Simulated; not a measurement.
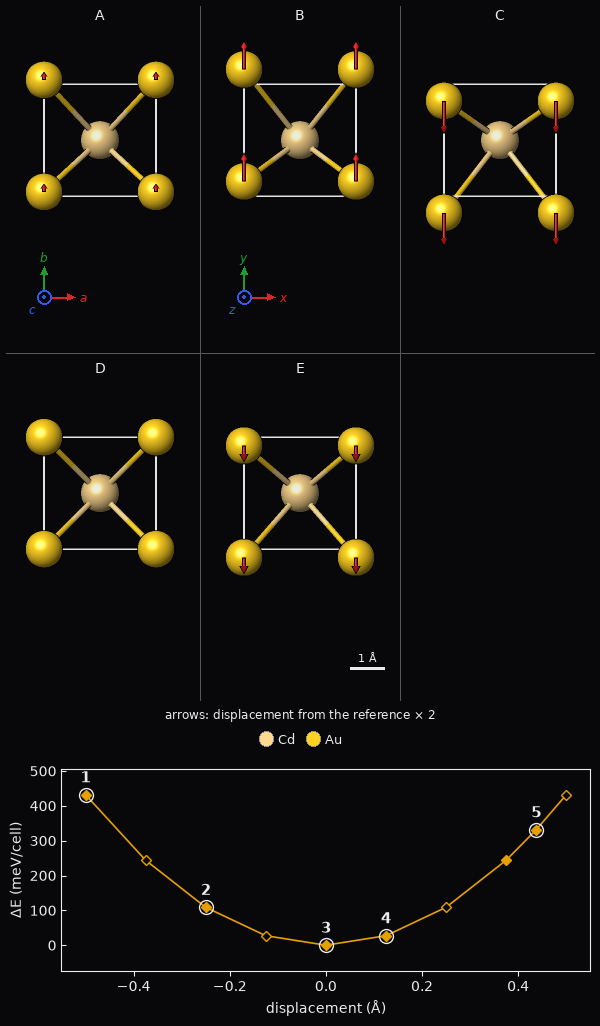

Solid CdAu (Pm-3m): the whole Au sublattice is shifted rigidly, along Cartesian [0 1 0], all else fixed. The frames are shuffled; the numbered points of the plot belong to them. Hollow markers are points alike by symmetry, not computed again. A ball-and-stick model of the cell of the calculation, seen along the c axis. Red arrows: displacements from the reference.

Method: DFT PBEsol, scalar-relativistic, plane waves, PAW. Set-up: plane-wave cutoff 420 eV; k-point mesh 14 × 14 × 14; occupations gaussian; smearing width 0.15 eV; no spin polarisation. Energies (free energies at the smearing named) are counted from the cell as listed in its source, which wasn't relaxed.

**Match the frames to the points.**

Point 1 is frame C (the displacement −0.50 Å, 432 meV/cell); 2 is frame E (the displacement −0.25 Å, 109 meV/cell); 3 is frame D (the displacement 0.00 Å, 0 meV/cell); 4 is frame A (the displacement 0.125 Å, 27 meV/cell); 5 is frame B (the displacement 0.4375 Å, 331 meV/cell). Of the computed points the lowest is at the displacement 0.00 Å, 0 meV/cell. A fit over the points gives a curvature at zero of about 3.5 eV/Å² per cell. The well is symmetric. At the highest point the shortest interatomic distance is 2.64 Å, against 2.89 Å in the reference. The distortion takes the space group from Pm-3m to P4mm.

Timing: 6 of the runs behind this (PBEsol single point; inputs of 2 atoms) took 5 to 21 s of wall time each (median 21 s), on one thread of Arm Neoverse V2 (where recorded). Some hosts were shared, and the program was a development build.
